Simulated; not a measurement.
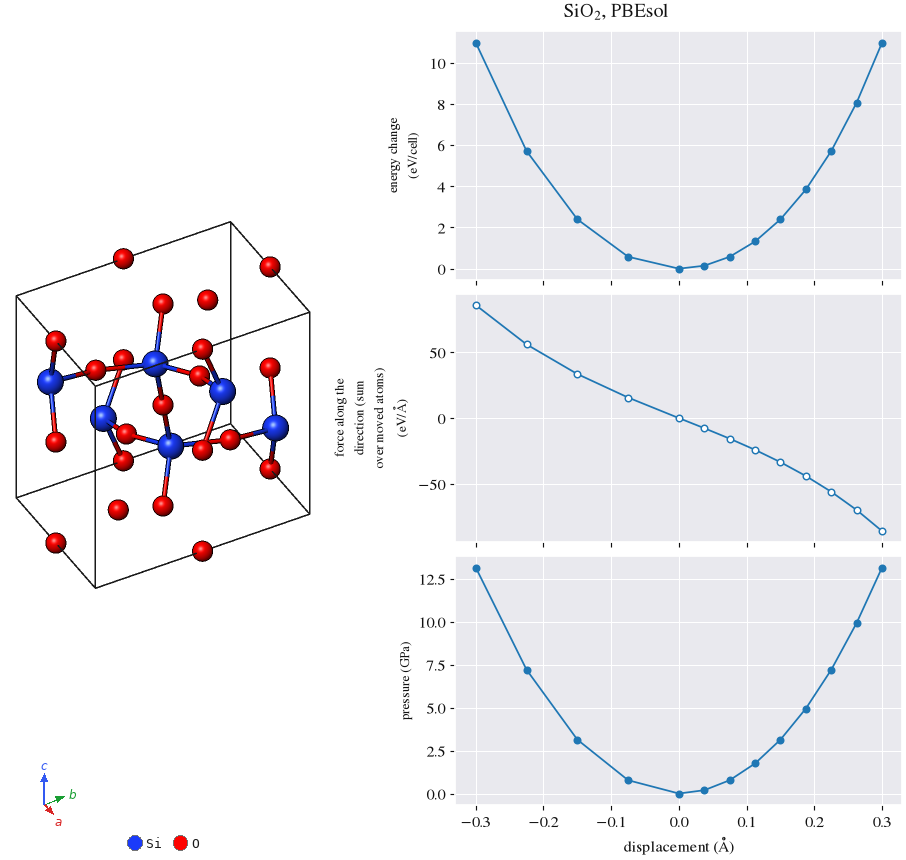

The figure shows the energy change, force along the direction (sum over moved atoms) and pressure against displacement for SiO₂, space group Cmcm (No. 63). The cell is drawn beside the plot.

Starting cell:
```
CELL_PARAMETERS angstrom
3.76540 -8.12846 0.00000
3.76540 8.12846 0.00000
0.00000 0.00000 5.25142
ATOMIC_POSITIONS crystal
Si 0.01028 0.40261 0.25000
Si 0.40261 0.01028 0.75000
Si 0.59739 0.98972 0.25000
Si 0.98972 0.59739 0.75000
Si 0.44302 0.55698 0.25000
Si 0.55698 0.44302 0.75000
O 0.00000 0.50000 0.50000
O 0.50000 0.00000 0.50000
O 0.50000 0.00000 0.00000
O 0.00000 0.50000 0.00000
O 0.20998 0.43627 0.25000
O 0.43627 0.20998 0.75000
O 0.56373 0.79002 0.25000
O 0.79002 0.56373 0.75000
O 0.83073 0.16927 0.25000
O 0.16927 0.83073 0.75000
O 0.50000 0.50000 0.00000
O 0.50000 0.50000 0.50000
```

Calculation: all atoms of one element of a crystal moved along a line, all else fixed, by plane-wave density functional theory with PAW datasets, free energies less that of the undisturbed cell, pressure positive in compression; scalar-relativistic. Level: PBEsol, no spin polarisation.

wave cutoff 420 eV; k mesh 4×4×4; occupations Gaussian; smearing width 0.05 eV; k shift (0, 0, 0) (mesh steps); start relaxed; moved element O; direction (−0.2035, −0.5431, −0.8146) (Cartesian unit vector).

The points at displacement −0.225, −0.075, 0.15 and 0.3 follow from computed ones by symmetry.

Q: Is the given structure stable along this path?

A: Yes: the energy rises on both sides of the starting structure, which is therefore a minimum along this path.

Q: What does the force along the direction (sum over moved atoms) do across the range?

A: It falls from 86 eV/Å at displacement −0.3000 Å to −86 eV/Å at 0.3000 Å, and changes sign near 0.000 Å.

Q: What does the pressure do across the range?

A: It goes from 13.1 GPa at displacement −0.3000 Å to 13.1 GPa at 0.3000 Å, not monotonically, with a low of 0.0 GPa at 0.0000 Å.

Timing: 9 of the runs behind this (PBEsol single point; inputs of 18 atoms) took 7 to 24 s of wall time each (median 15 s), on 4 threads of Arm Neoverse V2. Launch command: `dft run input.yaml --threads 4 --pin off --max-ram 9216MiB --backend cpu --events-out ev --progress --plain --runs-dir out`. The hosts were shared with other jobs. The program was a development build.
